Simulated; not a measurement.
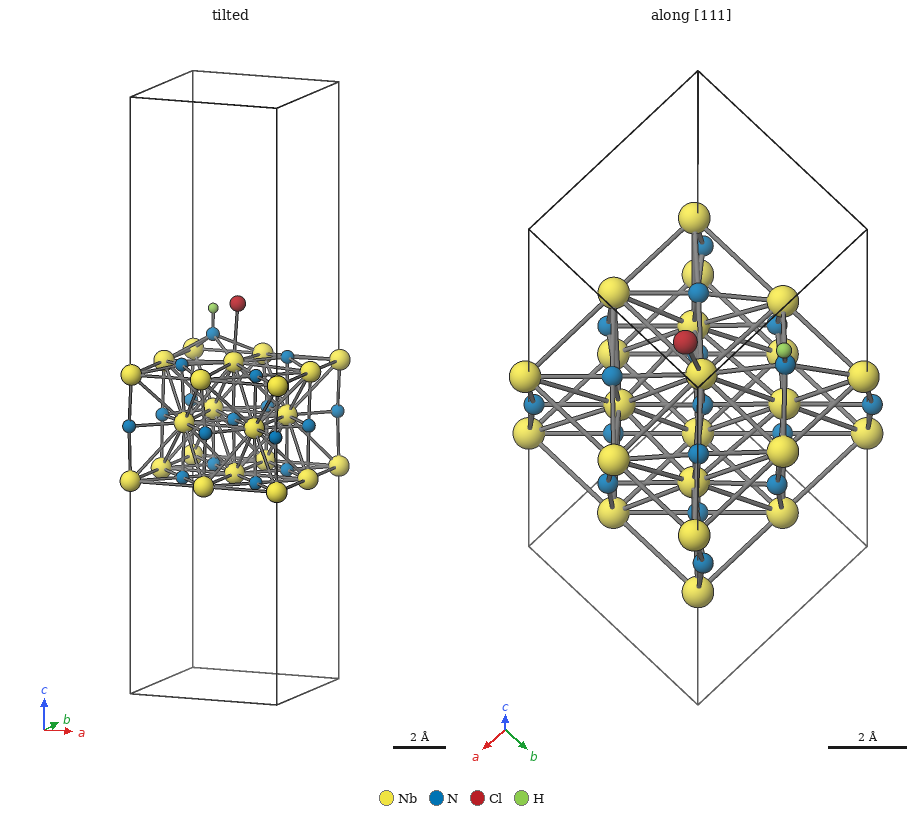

Shown here is a ball-and-stick view of the crystal, taken slightly off an axis and along [111]. One simulation cell is framed, with atoms on its boundary repeated.

It has the composition Nb₁₂HN₁₂Cl. The cell comprises 1 formula unit: 12 Nb, 1 H, 12 N, 1 Cl. Neighbours within bonding distance: Nb 13 to 18 (mean 14.7), H 1, N 5 to 6 (mean 5.3) and Cl 1.

Origin of the cell: a structure as deposited in the Crystallography Open Database, from which, or from its relaxed cell, a slab was cut and an adsorbate added. The atoms were relaxed in a fixed cell with DFT PBE+D3(BJ), scalar-relativistic, plane waves, PAW, but for eight held in place.

Some atoms were held in place while the others relaxed, and force components of up to 2.2 eV/Å remain on the held ones.

A run of the PBE+D3(BJ) relaxation behind this (26 atoms in its input) took 16 min of wall time on 4 threads of Arm Neoverse V2, with a peak memory of 2.4 GiB. The host was shared, and the program was a development build.
